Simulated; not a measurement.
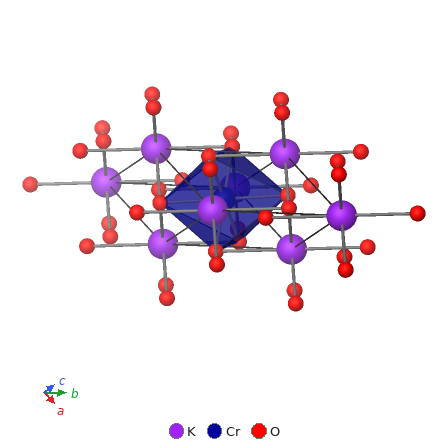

System: KCrO₂, space group R-3m (No. 166). The picture shows the cell.

Starting cell:
```
CELL_PARAMETERS angstrom
1.52212 0.87880 5.96407
-1.52212 0.87880 5.96407
0.00000 -1.75760 5.96407
ATOMIC_POSITIONS crystal
K 0.00000 0.00000 0.00000
Cr 0.50000 0.50000 0.50000
O 0.22410 0.22410 0.22410
O 0.77590 0.77590 0.77590
```

Computed with an electronic-structure code: plane-wave density functional theory, PAW datasets, Gaussian smearing 0.05 eV: magnetic starts at the geometry given; energies counted from the first row's state on a like mesh; signs (u up, d down) over the magnetic atoms in order. Level: PBE, collinear spin.

```json
{"setting": "PAW set", "value": "soft_2"}
{"setting": "wave cutoff", "value": "420 eV"}
{"setting": "k mesh of first row", "value": "14×14×14"}
```

Key: 1 = ferromagnetic (signs u); 2 = no spin polarisation; 3 = small parallel starting moments (signs u).

Predict the energy relative to the first start of each magnetic start.

Among these starts the lowest are no. 1 and no. 3, which are equal within what the calculation resolves; no. 2 is 334.4 meV/atom higher. In rising order: no. 1 (0.0), no. 3 (0.0), no. 2 (334.4), in meV/atom. The largest moment, in μB, is 2.444 for no. 1, 0.000 for no. 2 and 2.444 for no. 3. The pressure, in GPa, is 3.71 for no. 1, −3.60 for no. 2 and 3.71 for no. 3. The gap on the k mesh, in eV, is 1.212 for no. 1, 0.000 for no. 2 and 1.212 for no. 3.

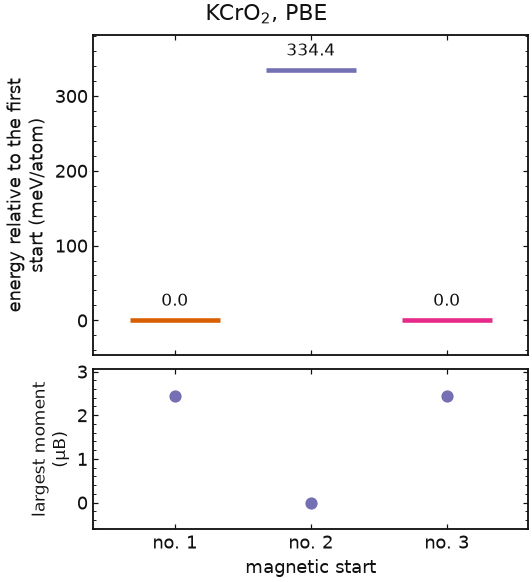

Run times: 3 of the runs behind this (PBE single point; inputs of 4 atoms) took 3.7 to 12 s of wall time each, on 4 threads of Arm Neoverse V2. Launch command: `dft run input.yaml --threads 4 --pin off --max-ram 9216MiB --backend cpu --events-out ev --progress --plain --runs-dir out`. The hosts were shared with other jobs. The program was a development build.
